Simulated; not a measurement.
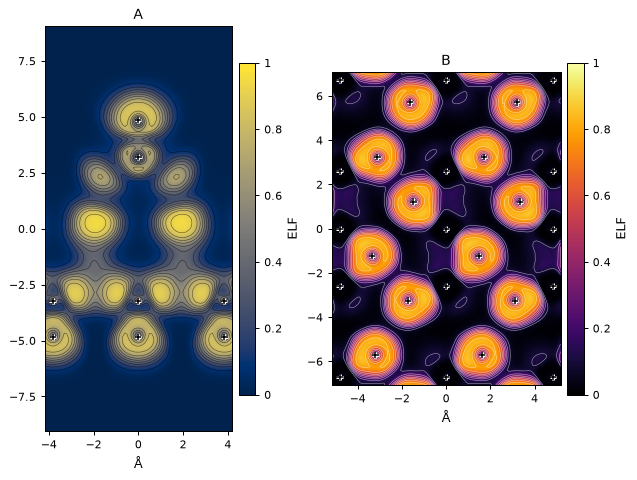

The ELF of 2 systems, each on a plane through atoms (crosses mark nuclei in the plane).

Computed with DFT PBE+D3(BJ), scalar-relativistic, plane waves, PAW.

System 1: Al2O3, the (100) plane of the conventional cell. Space group R-3; a cell that goes back to a database of computed crystals (as listed there, or changed since), not necessarily the ambient phase.

```xyz
30
Lattice="-2.4108 4.1756 0.0000 4.8216 0.0000 0.0000 0.0000 0.0000 -13.4383" Properties=species:S:1:pos:R:3 pbc="T T T"
Al    2.4108    1.3919   -8.9589
Al    0.0000    2.7838   -4.4794
Al    0.0000    0.0000    0.0000
Al    0.0000    2.7838  -11.1986
Al    0.0000    0.0000   -6.7192
Al    2.4108    1.3919   -2.2398
Al    2.4108    1.3919  -13.0738
Al    0.0000    2.7838   -8.5944
Al    0.0000    0.0000   -4.1150
Al    0.0000    0.0000   -9.3234
Al    2.4108    1.3919   -4.8440
Al    0.0000    2.7838   -0.3646
O     0.6952    1.4758  -12.4260
O     3.1060    2.8677   -7.9466
O     3.1060    0.0839   -3.4671
O     1.4803    2.7318   -9.9712
O    -0.9305    4.1237   -5.4917
O     3.8911    1.3400   -1.0123
O    -0.7852    1.5278   -9.9712
O     1.6257    2.9197   -5.4917
O     1.6257    0.1359   -1.0123
O     0.7851    4.0398  -12.4260
O     0.7851    1.2560   -7.9466
O     3.1960    2.6479   -3.4671
O    -1.4803    2.8357  -12.4260
O     3.3413    0.0519   -7.9466
O     0.9305    1.4438   -3.4671
O    -0.6952    4.0917   -9.9712
O    -0.6952    1.3079   -5.4917
O     1.7156    2.6998   -1.0123
```

System 2: Si16RuO4F4 (slab), the (100) plane of the calculation cell, a cut from vacuum to vacuum. Relaxed with some atoms or directions held in place (force components of up to 1.0 eV/Å remain); computed without spin polarisation.

```
Si F Ru O
1.0
     7.66719    0.00000    0.00000
    -3.83359    6.63998    0.00000
     0.00000    0.00000   25.86065
Si F Ru O
16 4 1 4
Direct
  0.66667 0.33333 0.37217
  0.66667 0.83333 0.37217
  0.16667 0.33333 0.37217
  0.16667 0.83333 0.37217
  0.50000 0.50000 0.40243
  0.50000 0.00000 0.40243
  0.00000 0.50000 0.40243
  0.00000 0.00000 0.40243
  0.98853 0.51142 0.49153
  0.98861 0.97751 0.49152
  0.52254 0.51163 0.49153
  0.49976 0.00029 0.49856
  0.83322 0.66681 0.53875
  0.85008 0.17517 0.52282
  0.32475 0.64997 0.52284
  0.32475 0.17543 0.52283
  0.66188 0.32533 0.30961
  0.66339 0.83786 0.30960
  0.16662 0.33151 0.30953
  0.17456 0.83872 0.30961
  0.16639 0.33355 0.62019
  0.16670 0.33332 0.68402
  0.90797 0.20428 0.58522
  0.29595 0.20442 0.58523
  0.29579 0.59215 0.58525
```

Question: Match each panel to its system.

Answer: Panel A is system 2, Si16RuO4F4: the plane holds Si, F, Ru and O. Si–F (1.62 Å): the ELF peaks at about 0.80 between the atoms. Panel B is system 1, Al2O3: the plane holds Al and O. Al–O (1.84 Å): the ELF peaks at about 0.85 in the valence shell of O, 0.7 Å from its nucleus, and is about 0.80 at the midpoint.

Wall time of the runs: PBE+D3(BJ) cell relaxation (10 atoms), 41 s on 2 threads; PBE+D3(BJ) relaxation (25 atoms), 12 min on 4 threads. They ran on Intel Xeon at 2.7 GHz. Launch command of the longer: `dft run input.yaml --threads 4 --pin off --max-ram 10240MiB --backend cpu --events-out ev --progress --plain --runs-dir out`. This isn't a like-for-like benchmark. The hosts were shared with other jobs. The program was a development build.
